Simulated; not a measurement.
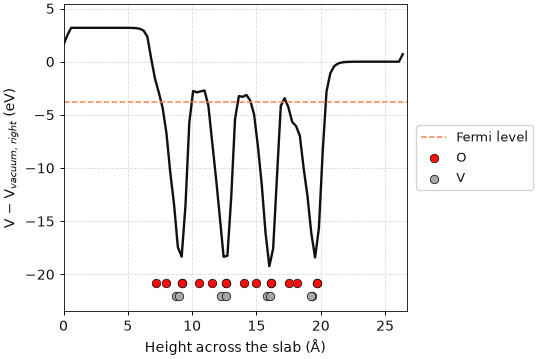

Plane-averaged electrostatic potential energy of an electron across the slab; circles at the bottom mark the heights of the atoms (positions after relaxation).

System: a (101) slab cut from VO₂ (Pnnm), ended by VO above and O below, 24 atoms in the cell.

Computed with an electronic-structure code: DFT PBE, scalar-relativistic, plane waves, PAW, spin-polarised, 12×6×1 k mesh.

Q: What is the work function?

A: The work function is 3.78 eV at the right face and 6.96 eV at the left.

Q: How thick are slab and vacuum?

A: The outermost atoms are 12.5 Å apart, which leaves 14.1 Å of vacuum in a cell 26.7 Å high.

The run may have settled in a state above the lowest, so this need not be the ground state.

Run time: the PBE relaxation behind this (24 atoms in its input) took 37 min on 2 threads of Intel Xeon 6975P-C (Granite Rapids), with a peak memory of 3.2 GiB. The host was shared, and the program was a development build.
